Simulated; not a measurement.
# Calculations on CsHgBr₃

### Relaxation

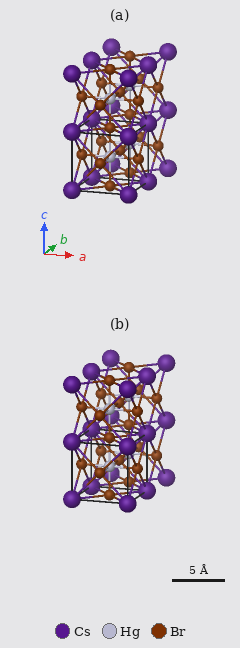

The structure of a crystal of CsHgBr$_{3}$ (set up in Pm-3m) before (top) and after (bottom) a relaxation, at one scale.

The picture is a ball-and-stick view of the cell of the calculation, repeated 1 × 2 × 2 with one cell outlined, seen slightly off an axis.

All numbers below come from DFT PBE, scalar-relativistic, plane waves, PAW.

The input:
```yaml
crystal:
  lattice:
    - [5.77, 0.0, 0.0]
    - [0.0, 5.77, 0.0]
    - [0.0, 0.0, 5.77]
  atoms:
    - { symbol: Cs, position: [0.0, 0.0, 0.0] }
    - { symbol: Hg, position: [0.5, 0.5, 0.5] }
    - { symbol: Br, position: [0.0, 0.5, 0.5] }
    - { symbol: Br, position: [0.5, 0.0, 0.5] }
    - { symbol: Br, position: [0.5, 0.5, 0.0] }
basis:
  ecutwfc: 420
kpoints:
  mp_grid: { grid: [6, 6, 6] }
hamiltonian:
  xc: pbe
scf:
  occupations: { method: gaussian, width: 0.1 }
output:
  forces: true
  stress: true
  eigenvalues: true
relax:
  adjacent_minimum: "off"
  f_tol: 0.005
  max_steps: 80
  cell: { stress_tol: 0.05 }
```

Launched with:
```bash
dft run input.yaml --threads 1 --pin off --max-ram 2560MiB --backend cpu --events-out ev --progress --plain --runs-dir out
```

**Summarise the run.**

Over 3 accepted moves (4 points after the start) the energy falls by 6.1 meV per atom. All forces vanish by symmetry, so only the cell relaxes. The pressure goes from −1.00 to 0.00 GPa. The SCF was repeated once at an unchanged geometry on a basis and grid sized afresh for the cell, which shifted the energy by 0.2 meV per atom at most. The atoms keep their places relative to the cell (all moves are under 0.005 Å). The drawn cell changes as follows: a = b = c 5.770 → 5.675 Å (−1.6 %); the volume changes by −4.9 %. Some distances before and after: Cs1–Br3 4.080 → 4.013 Å, Hg2–Br3 2.885 → 2.838 Å. The space group stays Pm-3m (No. 221). The run took 19 s on 1 thread of INTEL(R) XEON(R) PLATINUM 8581C CPU @ 2.30GHz (Emerald Rapids) (shared host), peak memory 0.53 GiB.

### A change

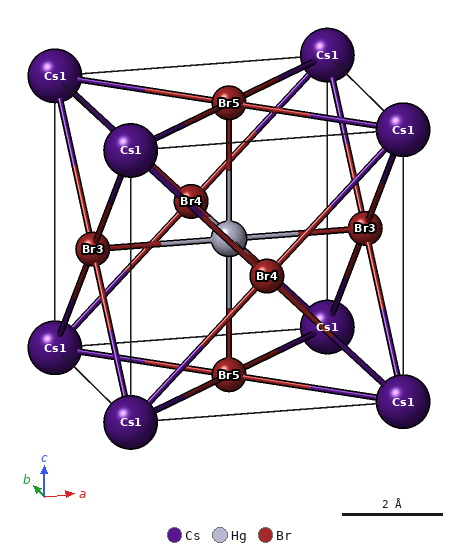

The starting point is solid CsHgBr₃ (set up in Pm-3m). A ball-and-stick model of the cell of the calculation, seen slightly off an axis.

These are results of an electronic-structure code, DFT PBE, scalar-relativistic, plane waves, PAW, not measurements. (plane-wave cutoff 420 eV; k-point mesh 6 × 6 × 6; occupations gaussian; smearing width 0.1 eV; no spin polarisation)

The variant: Equal strain along all axes, −2.0 %, is applied. Symmetry leaves the atoms no freedom, so this is a single point.

Predict the response.

The energy rises by 10.3 meV per atom. The pressure goes from 0.0 to 1.6 GPa. All forces vanish by symmetry. Among the bonded contacts that change: Br–Cs 4.013 → 3.933 Å, Br–Hg 2.838 → 2.781 Å. The space group stays Pm-3m (No. 221).

The changed structure in the same view:

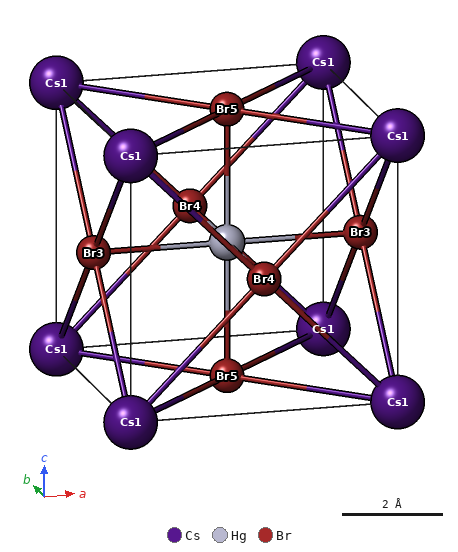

### Series

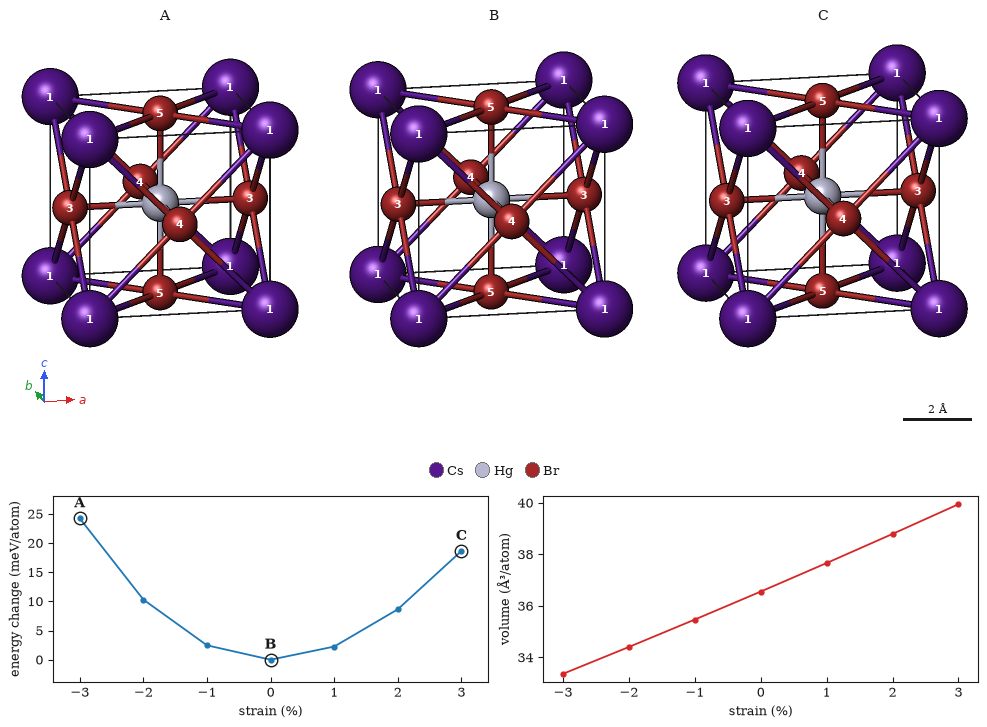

Members of a series of calculations on solid CsHgBr3 (set up in Pm-3m), marked on the first curve. The picture is a ball-and-stick view of the cell of the calculation, seen slightly off an axis.

Level of theory: DFT PBE, scalar-relativistic, plane waves, PAW. Settings: plane-wave cutoff 420 eV; k-point mesh 6 × 6 × 6; occupations gaussian; smearing width 0.1 eV; no spin polarisation.

### Which kind of strain is it, and how does the structure respond?

Equal strain along all axes, cell held, atoms relaxed. A (strain −3.0 %): energy change 24.2 meV/atom, volume 33.36 Å³ per atom. B (strain 0.0 %): energy change 0.0 meV/atom, volume 36.56 Å³ per atom. C (strain 3.0 %): energy change 18.6 meV/atom, volume 39.95 Å³ per atom. The rest compares A with C. Cell: a = b = c 5.505 → 5.845 Å (+6.2 %). Volume +19.7 %. Near-neighbour distances before and after: Br–Cs 3.893 → 4.133 Å, Br–Hg 2.752 → 2.923 Å.
